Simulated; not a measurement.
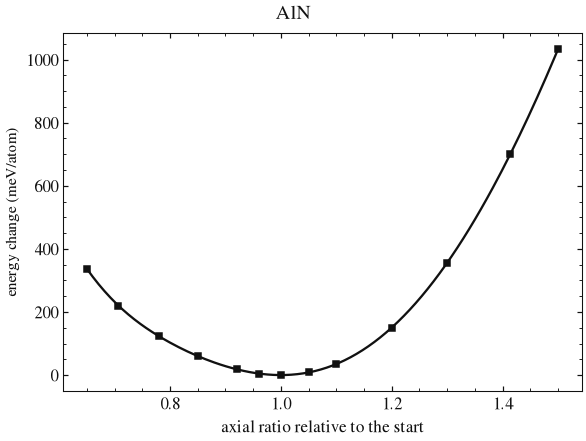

The picture above shows the energy change against relative axial ratio for AlN, space group F-43m (No. 216).

The given structure:
```yaml
crystal:
  lattice:
    - [0.00000, 2.18399, 2.18399]
    - [2.18399, 0.00000, 2.18399]
    - [2.18399, 2.18399, 0.00000]
  atoms:
    - { symbol: Al, position: [0.00000, 0.00000, 0.00000] }
    - { symbol: N, position: [0.75000, 0.75000, 0.75000] }
```

Method: deformation of a crystal at fixed volume, lengths along the axis scaled against those across it, fractional coordinates fixed, by plane-wave density functional theory with PAW datasets, free energies less that of the undisturbed cell, pressure positive in compression; scalar-relativistic. Level: r2SCAN, no spin polarisation.

wave cutoff 500 eV; k mesh 10×10×10; occupations Gaussian; smearing width 0.05 eV; k shift (0, 0, 0) (mesh steps); start as given; path tetragonal; axis direction (0, 0, 1) (Cartesian unit vector).

From this curve and the settings, what does the calculation give for the pressure and gap on the k mesh at the same points?

The pressure goes from −15.0 GPa at relative axial ratio 0.650 to −4.3 GPa at 1.500, not monotonically, with a high of 0.3 GPa at 1.000, and changes sign near 0.95 and 1.06. The gap on the k mesh stays open and runs from 3.169 eV at relative axial ratio 0.650 to 0.315 eV at 1.500, with its largest value, 3.942 eV, at 1.000.

```
axial ratio relative to the start  pressure (GPa)  gap on the k mesh (eV)
                            0.650           -15.0                   3.169
                            0.707           -10.2                   3.605
                            0.780            -5.3                   3.347
                            0.850            -2.1                   3.350
                            0.920            -0.3                   3.542
                            0.960             0.1                   3.721
                            1.000             0.3                   3.942
                            1.050             0.1                   3.781
                            1.100            -0.4                   3.610
                            1.200            -1.8                   3.236
                            1.300            -3.3                   2.780
                            1.414            -4.4                   1.621
                            1.500            -4.3                   0.315
```

Keep in mind: reference crystal is not relaxed.

Timing: 13 of the runs behind this (r2SCAN single point; inputs of 2 atoms) took 11 to 17 s of wall time each (median 14 s), on one thread of AMD EPYC (Zen 3). Launch command: `dft run input.yaml --threads 1 --pin off --max-ram 2560MiB --backend cpu --events-out ev --progress --plain --runs-dir out`. The hosts were shared, so the times are rough. The program was a development build.
